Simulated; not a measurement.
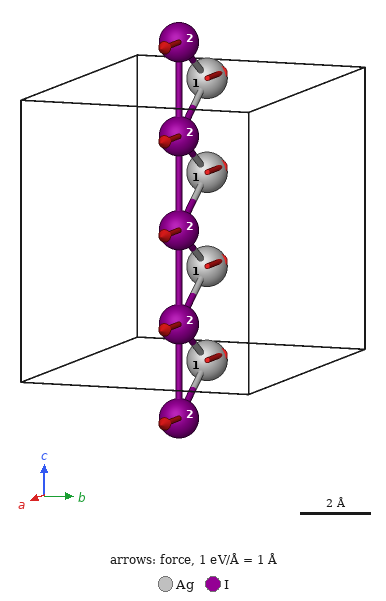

Starting geometry of a wire of composition AgI with the computed forces as red arrows. A ball-and-stick model of the 3 repeat of the cell, with the vacuum cut short, seen slightly off an axis.

Case: strip chain of atoms.

Theory: DFT PBE, scalar-relativistic, plane waves, PAW. Set-up: plane-wave cutoff 420 eV; k-point mesh 1 × 1 × 23; occupations gaussian; smearing width 0.05 eV; collinear spin; cell relaxed at fixed a, b, alpha, beta, gamma; force threshold 0.01 eV/Å; at most 45 steps.

> What follows when this structure is relaxed?

It isn't relaxed: the largest force vector, on I atoms, is 1.52 eV/Å. Measured relative to the changing cell, the final displacements run against the starting forces (cosine between the two patterns −1.00). The largest moves relative to the layer's centre, 0.72 Å, are those of Ag1 and I2. Largest moves by element: Ag 0.72 Å, I 0.72 Å. Along the periodic axis the drawn cell goes c 8.218 → 14.960 Å (+82.0 %). Among the contacts that change: I2–I2 2.739 → 4.987 Å, Ag1–Ag1 2.739 → 4.987 Å, Ag1–I2 2.699 → 2.647 Å. Bond angles that change, for instance: I2–Ag1–I2 61.0° → 140.7°, Ag1–I2–Ag1 61.0° → 140.7°. The energy falls by 1.672 eV per cell of the calculation in 26 accepted moves (31 points after the start). The largest force component goes from 1.5 to 0.00071 eV/Å. The line search rejected the trial step at point 26 of the run, counted from 0. At 4 points the geometry stayed and the basis and grid were re-selected for the new cell (energy shift of 0.131 eV per cell of the calculation at most each time). The program noted that the starting moments weren't kept. The run may lie on a higher electronic state than the lowest, so the end point isn't shown to be the ground-state structure. Cost: 8.7 min on 2 threads of Arm Neoverse V1 (shared host), peak memory 0.79 GiB.
